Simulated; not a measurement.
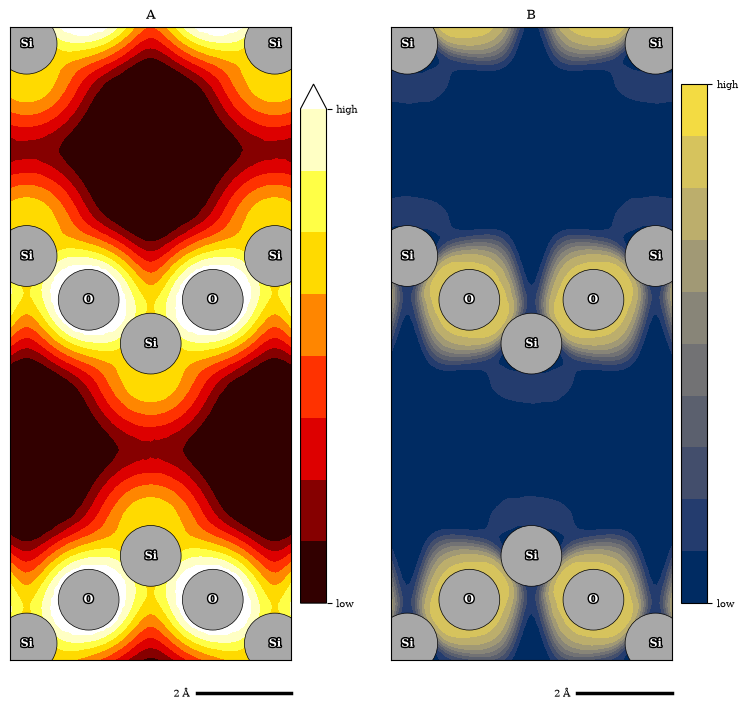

SiO$_{2}$: 2 fields on the (11̄0) plane of the conventional cell, with unlabelled colour scales. Grey discs cover the atomic cores.

Space group I4/mmm; a cell that goes back to a database of computed crystals (as listed there, or changed since), not necessarily the ambient phase.

These are results of an electronic-structure code, DFT r2SCAN, scalar-relativistic, plane waves, PAW, not measurements.

Which field does each panel show? The fields are: electron localisation function and valence pseudo-density.

Panel A: valence pseudo-density. Panel B: electron localisation function. From the grid: Si–O (1.60 Å): ρ at the midpoint is about 1.3 e/Å³; the ELF peaks at about 0.85 between the atoms (a short, strongly polar bond).

Timing: the r2SCAN single point behind this (12 atoms in its input) needed 89 s on 2 threads of Arm Neoverse V2, with a peak memory of 1.4 GiB. The host was shared, and the program was a development build.
